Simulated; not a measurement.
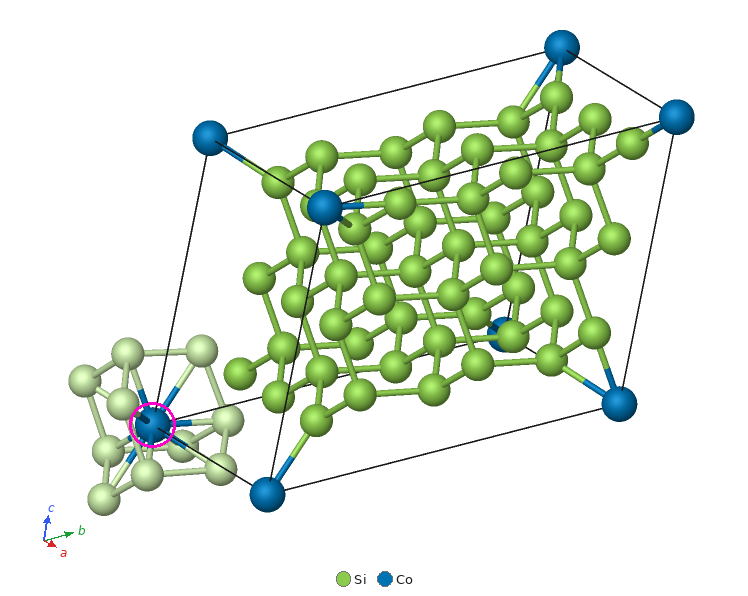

The figure gives a ball-and-stick picture of the atoms, viewed slightly off an axis. The lines enclose the simulation cell; boundary atoms appear with their images. The neighbours of the ringed atom that lie outside the box are added in fainter colours.

Unit-cell dimensions: a = 11.60 Å, b = 11.60 Å, c = 11.60 Å, α = 60.00°, β = 60.00°, γ = 60.00°.

The composition is CoSi$_{54}$.

### How far does the bonding extend?

The bonds build a three-dimensional framework.

### Name the atom inside the ring and give its neighbours.

It is the only cobalt atom in the cell, bonded to ten Si at about 2.4 to 2.7 Å.

The model was built from a structure listed in the Materials Project, repeated into a supercell with a point defect put in. Later steps of the study changed the cell or its atoms. It was set up as input for a calculation with the program.

Timing: the PBE path search behind this (55 atoms in its input) lasted 45 min of wall time on 8 threads of AMD EPYC 7R43 (Zen 3), with a peak memory of 15 GiB. The host was shared, so the time is rough. The program was a development build.
